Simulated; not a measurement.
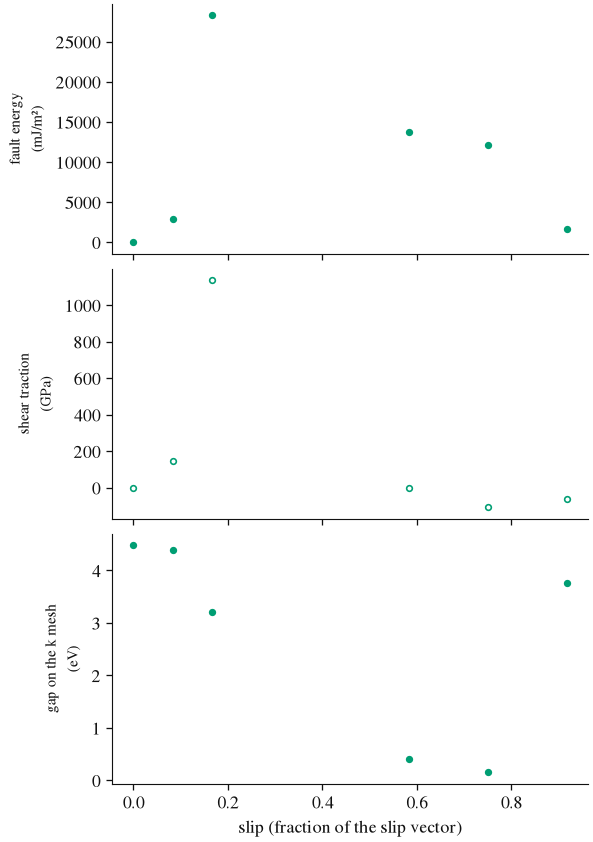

Plotted: fault energy, shear traction and gap on the k mesh against slip for HfO₂, space group Fm-3m (No. 225).

Structure:
```
CELL_PARAMETERS angstrom
2.52916 -2.52916 0.00000
2.52916 0.00000 -2.52916
5.05832 5.05832 5.05832
ATOMIC_POSITIONS crystal
Hf 0.00000 0.00000 0.70835
Hf 0.33333 0.33333 0.37502
Hf 0.66667 0.66667 0.04168
O 0.66667 0.66667 0.29168
O 0.00000 0.00000 0.95835
O 0.33333 0.33333 0.62502
O 0.66667 0.66667 0.79168
O 0.00000 0.00000 0.45835
O 0.33333 0.33333 0.12502
```

Computed with an electronic-structure code: rigid slide of a crystal across a plane by tilting cell vector c, one fault a cell, unrelaxed, by plane-wave density functional theory with PAW datasets, free energies less that of the undisturbed cell; scalar-relativistic. Level: r2SCAN, no spin polarisation.

- wave cutoff: 500 eV
- k mesh: 7×7×3
- occupations: Gaussian
- smearing width: 0.05 eV
- k shift: (0, 0, 0) (mesh steps)
- start: relaxed
- height of the cut: 0 (fraction of cell vector c)
- slip vector: (1, 1) (multiples of cell vectors a and b)

The points at slip 0.5000, 0.6667 and 0.8333 are left out of the plot. What values does the calculation give there?

```csv
slip (fraction of the slip vector),fault energy (mJ/m²),shear traction (GPa),gap on the k mesh (eV)
0.5000,31484.1,-1006,2.750
0.6667,14370.6,0,0.000
0.8333,6110.8,-108,2.450
```

Caveats: atoms far too close at some points of the scan; gap closes along the scan on a mesh chosen for the insulator; odd k mesh can miss points on the zone edge.

Cost: 9 of the runs behind this (r2SCAN single point; inputs of 9 atoms) took 14 to 68 s of wall time each (median 36 s), on 2 threads of Intel Xeon at 2.7 GHz. Launch command: `dft run input.yaml --threads 2 --pin off --max-ram 5120MiB --backend cpu --events-out ev --progress --plain --runs-dir out`. The hosts were shared, so the times are rough. The program was a development build.
